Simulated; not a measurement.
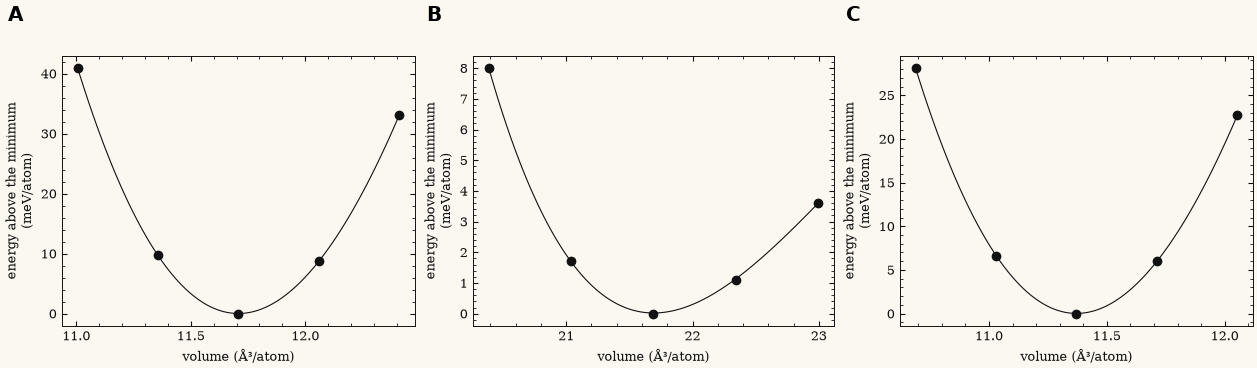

Each panel shows the energy above the minimum against volume for one of these solids: GaN, P6_3mc (No. 186); TaO₂, P4_2/mnm (No. 136); ZrS₃, P2_1/m (No. 11).

Method: third-order Birch-Murnaghan fit to density functional energies at scaled volumes of the given relaxed cell, shape and atoms relaxed at each volume; energies count from the fitted minimum; plane waves with PAW datasets, Γ-centred k mesh. Level: r2SCAN, no spin polarisation.

Q: Which panel belongs to which solid?

A: A is TaO₂ (energy above the minimum from 0.0 meV/atom to 40.9 meV/atom, V0 11.71 Å³/atom, B0 279 GPa); B is ZrS₃ (energy above the minimum from 0.0 meV/atom to 8.0 meV/atom, V0 21.69 Å³/atom, B0 22.4 GPa); C is GaN (energy above the minimum from 0.0 meV/atom to 28.1 meV/atom, V0 11.37 Å³/atom, B0 197 GPa).

For ZrS₃, limits of the calculation: pressure derivative unusual.

Time and hardware: 14 of the runs behind this (inputs of 4 to 8 atoms) took 33 s to 3 min of wall time each (median 2.2 min), on 1 to 2 threads of AMD EPYC 7R43 (Zen 3) or Arm Neoverse V2. The hosts were shared, so the times are rough. The program was a development build.
